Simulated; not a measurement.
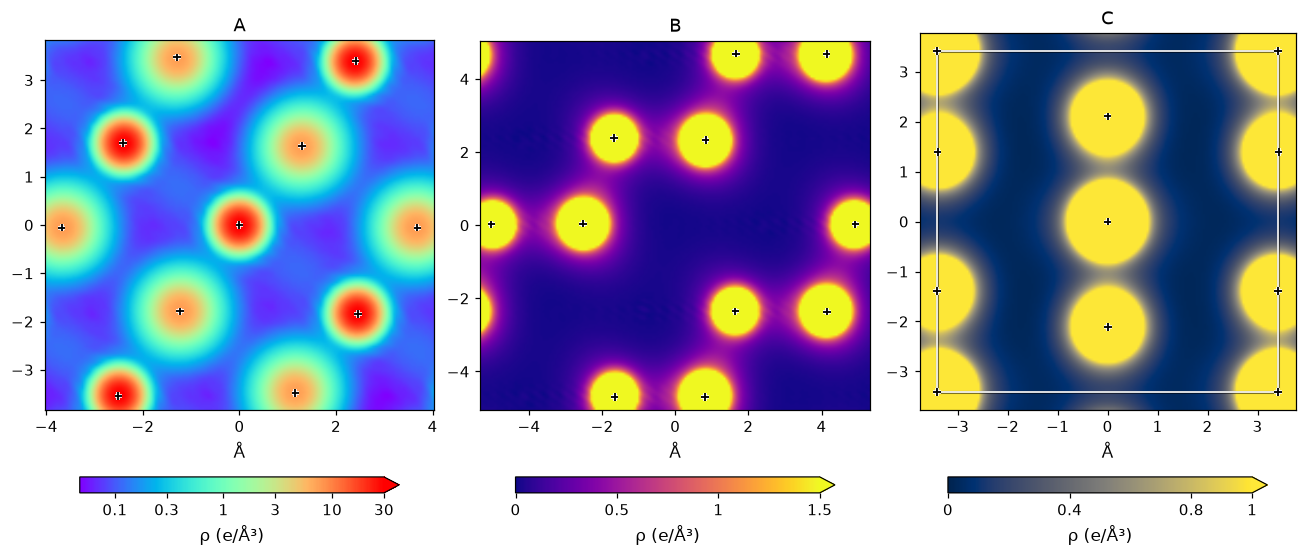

The valence electron density of 3 systems, each on a plane through atoms (crosses mark nuclei in the plane).

The calculation used DFT PBE, scalar-relativistic, plane waves, PAW.

System 1: Sn₇O₁₆ (cell charge −1, with a compensating background) (cell with a defect), the (001) plane of the calculation cell. Spin-polarised.

```cif
data_structure
_symmetry_space_group_name_H-M 'P 1'
_symmetry_Int_Tables_number 1
_cell_length_a 6.8267
_cell_length_b 6.8267
_cell_length_c 8.0774
_cell_angle_alpha 114.998
_cell_angle_beta 114.998
_cell_angle_gamma 90.000
_cell_volume 301.82
loop_
_atom_site_label
_atom_site_type_symbol
_atom_site_fract_x
_atom_site_fract_y
_atom_site_fract_z
_atom_site_occupancy
Sn1 Sn 0.87048 0.37115 0.74209 1
Sn2 Sn 0.12475 0.62533 0.25053 1
Sn3 Sn 0.37901 0.87953 0.75899 1
Sn4 Sn 0.50049 0.50094 0.00195 1
Sn5 Sn 0.74898 0.74969 0.49909 1
Sn6 Sn 0.99876 0.99931 0.99845 1
Sn7 Sn 0.25070 0.25139 0.50260 1
O1 O 0.94249 0.12539 0.25050 1
O2 O 0.17808 0.37325 0.74721 1
O3 O 0.42998 0.62477 0.25052 1
O4 O 0.68145 0.87673 0.75389 1
O5 O 0.30700 0.12538 0.25060 1
O6 O 0.56802 0.37390 0.74715 1
O7 O 0.81950 0.62588 0.25052 1
O8 O 0.07139 0.87739 0.75384 1
O9 O 0.49299 0.19691 0.98549 1
O10 O 0.75871 0.46228 0.51578 1
O11 O 0.99910 0.69129 0.99905 1
O12 O 0.25066 0.94276 0.50202 1
O13 O 0.49081 0.78837 0.98528 1
O14 O 0.75660 0.05376 0.51563 1
O15 O 0.99883 0.30792 0.99904 1
O16 O 0.25038 0.55941 0.50201 1
```

System 2: Mg₁₅O₁₆ (cell charge −2, with a compensating background) (cell with a defect), the (100) plane of the calculation cell. The program warned that a starting moment wasn't kept; spin-polarised, but the moments vanished.

```yaml
crystal:
  lattice:
    - [4.25359, -4.25359, 4.25359]
    - [-4.25359, 4.25359, 4.25359]
    - [-4.25359, -4.25359, -4.25359]
  atoms:
    - { symbol: Mg, position: [0.49513, 0.74958, 0.75541] }
    - { symbol: Mg, position: [0.75024, 0.74960, 0.50035] }
    - { symbol: Mg, position: [0.00532, 0.99450, 0.00032] }
    - { symbol: Mg, position: [0.25023, 0.99450, 0.75542] }
    - { symbol: Mg, position: [0.00532, 0.74958, 0.24521] }
    - { symbol: Mg, position: [0.75021, 0.24958, 0.00032] }
    - { symbol: Mg, position: [0.49513, 0.99450, 0.49014] }
    - { symbol: Mg, position: [0.74007, 0.99452, 0.24525] }
    - { symbol: Mg, position: [0.00531, 0.25977, 0.75540] }
    - { symbol: Mg, position: [0.49512, 0.50471, 0.00033] }
    - { symbol: Mg, position: [0.25022, 0.24959, 0.50032] }
    - { symbol: Mg, position: [0.76040, 0.50468, 0.75541] }
    - { symbol: Mg, position: [0.49513, 0.23939, 0.24522] }
    - { symbol: Mg, position: [0.00531, 0.50469, 0.51052] }
    - { symbol: Mg, position: [0.25023, 0.50470, 0.24523] }
    - { symbol: O, position: [0.25023, 0.01361, 0.26434] }
    - { symbol: O, position: [0.51426, 0.01362, 0.00031] }
    - { symbol: O, position: [0.75025, 0.99958, 0.75032] }
    - { symbol: O, position: [0.00023, 0.24955, 0.25031] }
    - { symbol: O, position: [0.25025, 0.24959, 0.00032] }
    - { symbol: O, position: [0.00023, 0.99960, 0.50033] }
    - { symbol: O, position: [0.75025, 0.49958, 0.25033] }
    - { symbol: O, position: [0.50023, 0.24956, 0.75030] }
    - { symbol: O, position: [0.75024, 0.24958, 0.50031] }
    - { symbol: O, position: [0.98620, 0.48555, 0.00032] }
    - { symbol: O, position: [0.51427, 0.74958, 0.26435] }
    - { symbol: O, position: [0.25024, 0.48556, 0.73629] }
    - { symbol: O, position: [0.75023, 0.74957, 0.00031] }
    - { symbol: O, position: [0.50024, 0.49959, 0.50034] }
    - { symbol: O, position: [0.98620, 0.74958, 0.73628] }
    - { symbol: O, position: [0.25024, 0.74957, 0.50031] }
```

System 3: Ga₁₆As₁₅ (cell with a defect), the (11̄0) plane of the calculation cell. Computed without spin polarisation.

```
Ga As
1.0
    -5.74598   -5.74598    5.74598
     5.74598    5.74598    5.74598
    -5.74598    5.74598   -5.74598
Ga As
16 15
Cartesian
  0.2464 2.7057 2.7081
  -5.7669 5.7207 -0.0256
  -2.8675 8.6200 -0.0106
  -5.7503 2.8774 2.8756
  -2.8200 5.7733 2.8704
  -5.7185 2.8702 -2.8220
  -5.7667 -0.0241 5.7198
  -2.8212 2.8707 5.7722
  -0.0216 5.7227 5.7216
  -2.8737 2.9229 0.0241
  -2.8658 -0.0074 8.6200
  -5.7177 -2.8210 2.8708
  -2.8744 0.0244 2.9232
  -0.1673 11.3220 -0.1667
  -8.7893 2.6996 0.2551
  -8.7892 0.2504 2.7020
  -4.2760 4.3761 -1.4810
  -7.2043 1.4426 4.2824
  -4.3148 1.4281 1.4274
  -1.3677 4.2669 1.4659
  -4.3164 1.4280 7.1735
  -4.2756 -1.4810 4.3770
  -1.3688 1.4661 4.2667
  1.4464 4.2855 4.2837
  -7.1858 -4.2485 4.3026
  -7.2040 4.2845 1.4411
  -4.3166 7.1741 1.4268
  -7.1893 4.3002 -4.2483
  -4.2454 4.3043 4.3030
  -7.2241 1.4677 -1.3690
  -7.2240 -1.3686 1.4670
```

Match each panel to its system.

Panel A is system 2, Mg₁₅O₁₆: the plane holds Mg and O. Mg–O (2.09 Å): the density is about 0.35 e/Å³ at the midpoint. Panel B is system 3, Ga₁₆As₁₅: the plane holds Ga and As. Ga–As (2.48 Å): ρ at the midpoint is about 0.49 e/Å³, with its minimum of 0.43 e/Å³ about 1.1 Å from Ga. Panel C is system 1, Sn₇O₁₆: the plane holds Sn and O. Sn–O (2.02 Å): the density is about 0.73 e/Å³ at the midpoint.

Cost: 3 timed runs behind this (PBE relaxation; inputs of 23 to 31 atoms) needed 45 s to 11 min of wall time each, on 8 threads of Arm Neoverse V1 or Arm Neoverse V2. Launch command: `dft run input.yaml --threads 8 --pin off --max-ram 16384MiB --backend cpu --events-out ev --progress --plain --runs-dir out`. The hosts were shared, and the program was a development build.
